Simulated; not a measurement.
Input

```
crystal:
  lattice:
    - [8.19, 0.0, 0.0]
    - [-4.095, 7.092748057, 0.0]
    - [0.0, 0.0, 6.958]
  atoms:
    - { symbol: Cs, position: [0.3333333333, 0.6666666667, 0.75] }
    - { symbol: Cs, position: [0.6666666667, 0.3333333333, 0.25] }
    - { symbol: Mn, position: [0.0, 0.0, 0.0], spin: 4.0 }
    - { symbol: Mn, position: [0.0, 0.0, 0.5], spin: 4.0 }
    - { symbol: I, position: [0.1653, 0.8347, 0.25] }
    - { symbol: I, position: [0.3306, 0.1653, 0.75] }
    - { symbol: I, position: [0.1653, 0.3306, 0.25] }
    - { symbol: I, position: [0.8347, 0.1653, 0.75] }
    - { symbol: I, position: [0.6694, 0.8347, 0.25] }
    - { symbol: I, position: [0.8347, 0.6694, 0.75] }
magnetization:
  spin_polarized: true
basis:
  ecutwfc: 420
  fft_grid_basis: typed
kpoints:
  mp_grid: { grid: [6, 6, 4] }
hamiltonian:
  xc: pbe
  pseudopotentials: { kind: paw }
scf:
  occupations: { method: gaussian, width: 0.05 }
output:
  forces: true
  stress: true
  eigenvalues: true
  bader: true
  write_density: true
  volumetric_format: npy
  populations: true
  elf: true
```

Run with:

```sh
dft run input.yaml --threads 2 --pin off --max-ram 4096MiB --backend cpu --events-out ev --progress --plain --runs-dir out
```

The picture shows the conventional cell (a = 8.19 Å, b = 8.19 Å, c = 6.96 Å, α = 90.00°, β = 90.00°, γ = 120.00°).

Space group P6_3/mmc; spin-polarised. Net moment 10.0 μB in the 10-atom cell of the calculation; other magnetic orders weren't tried. Another magnetic order may lie lower.

The calculation used an electronic-structure code, DFT PBE, scalar-relativistic, plane waves, PAW.

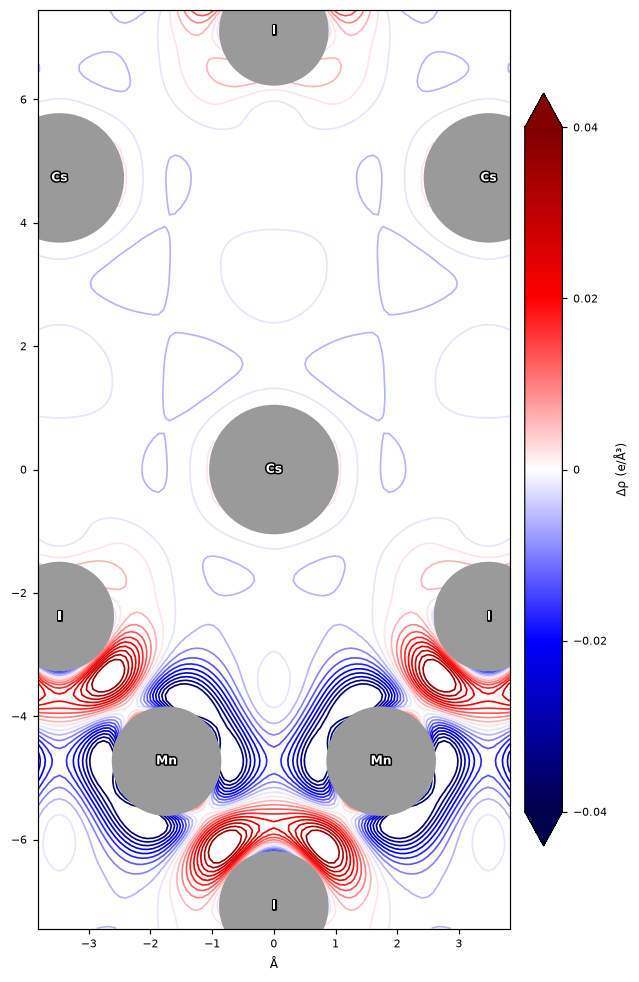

CsMnI3. Bonding charge density, ρ(crystal) − Σ ρ(neutral atoms): a map on the (110) plane of the conventional cell, with grey discs over the atomic cores. Cores are masked to 1.0 Å (Cs), 0.9 Å (Mn) and 0.9 Å (I).

In a PAW calculation such maps are meaningful between the atoms, not at the nuclei.

> What does the deformation density say about the bonding?

I–Mn (2.92 Å): Δρ is +0.04 e/Å³ at the midpoint.
- Mn–Mn (3.48 Å): Δρ is −0.016 e/Å³ at the midpoint.
- Over the whole cell, outside the masked cores, the largest gain, 0.04 e/Å³, lies 1.3 Å from an iodine nucleus and 1.6 Å from a manganese one, and the largest loss, 0.05 e/Å³, lies 1.0 Å from a manganese nucleus.
- In all about 0.14 e an atom is rearranged against the free atoms.
- Bader charges: Cs +0.84, Mn +1.06 and I −0.63 e.

Caution: this solution isn't shown to be the electronic ground state.

Cost: the run behind this (10 atoms in its input) took 3.7 min of wall time on 2 threads of Arm Neoverse N1, with a peak memory of 1.5 GiB. The host was shared with other jobs. The program was a development build.
